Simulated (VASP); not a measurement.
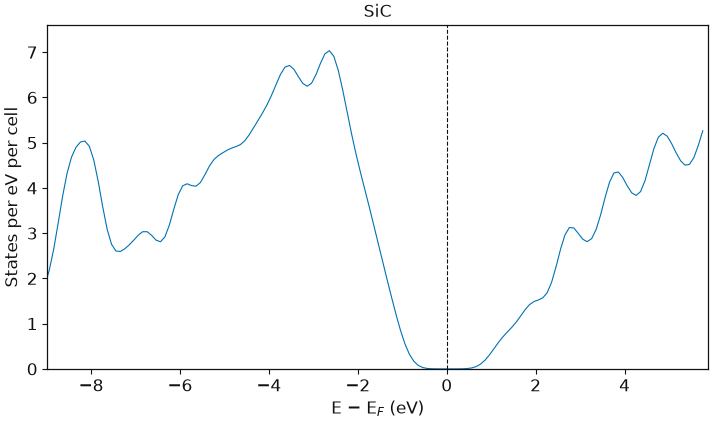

Density of states. Energies are counted from the Fermi level, put mid-gap where there is a gap. The DOS curve is built from the levels of the k mesh with Gaussians 0.55 eV wide, which also blur the band edges; ripples of that width can come from the mesh.

Calculation on SiC, space group P6_3mc, 12 atoms in the cell; a = 3.080 Å, c = 15.112 Å (hexagonal axes).

Computed with VASP: LDA, VASP PAW LDA potentials, release 64 (Si, C), no spin polarisation, no spin-orbit coupling, 12×12×2 k mesh, 520 eV cutoff, Gaussian smearing of 0.03 eV.

Q: Metal or insulator, going by the density of states?

A: There is a gap; over the k points computed it is 1.96 eV (indirect; the smallest direct gap on the k mesh is 3.07 eV).

LDA, GGA and most meta-GGA functionals understate gaps. The cell is at −4 GPa in this functional. The cell was derived from a database entry in an earlier step, so it needn't be the measured one.

The LDA band structure behind this (12 atoms in its input) took 4.9 min of wall time on 4 MPI ranks of Intel Xeon Platinum 8375C (Ice Lake). Launch command: `mpirun -np 4 vasp_std > vasp.out`. The host was shared, so the time is rough.
